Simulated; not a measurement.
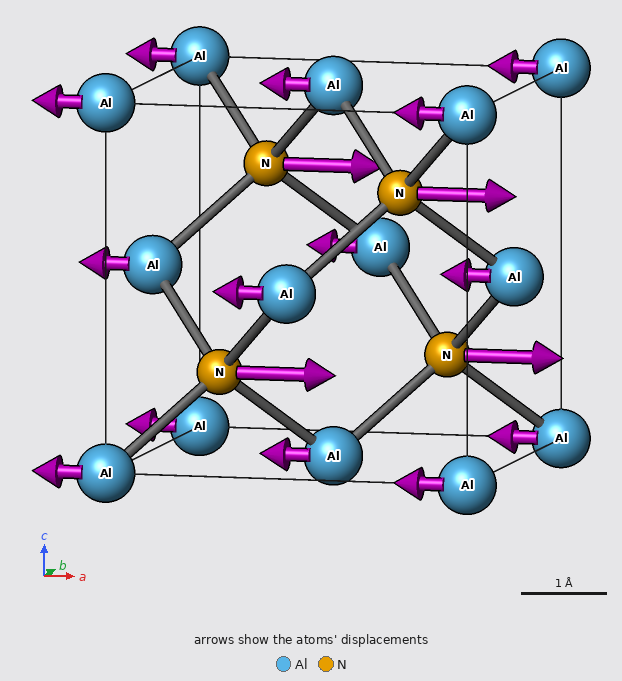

The lowest optical mode of a crystal of AlN relaxed at −3 GPa, space group F-43m (No. 216), at the zone centre. The purple arrows give the relative displacements of the atoms. Style: ball-and-stick. Shown: the conventional cell (4 times the calculation's cell), slightly off an axis. Lengths and directions refer to the drawn axes.

These are results of an electronic-structure code, DFT PBE, scalar-relativistic, plane waves, PAW, not measurements. Settings: plane-wave cutoff 420 eV; k-point mesh 10 × 10 × 10; occupations fixed; target pressure -3 GPa; no spin polarisation.

Frequencies are those without the non-analytic (LO–TO) term.

Is this crystal at a minimum with respect to the drawn distortion?

Answer. Yes: this softest mode has a real frequency, and so have all others here. That speaks for this wave vector alone: the rest of the zone wasn't checked in this run. This is the T₂ mode (triply degenerate; one member of the set is drawn) at 620 cm⁻¹, the only optical level, infrared- and Raman-active by symmetry. The N sublattice moves against the Al sublattice, along a; the kinetic energy is shared as N 66 %, Al 34 %. Its infrared intensity is 49 (D/Å)²/amu for the set. The value is the transverse one; the longitudinal partner lies at 853 cm⁻¹.

Run time: the PBE phonon run behind this took 22 s of wall time on one thread of Arm Neoverse V2, with a peak memory of 0.43 GiB. Command: `dft run input.yaml --threads 1 --pin off --max-ram 3072MiB --backend cpu --events-out ev --progress --plain --runs-dir out`. The host was shared, so the time is rough. The program was a development build.
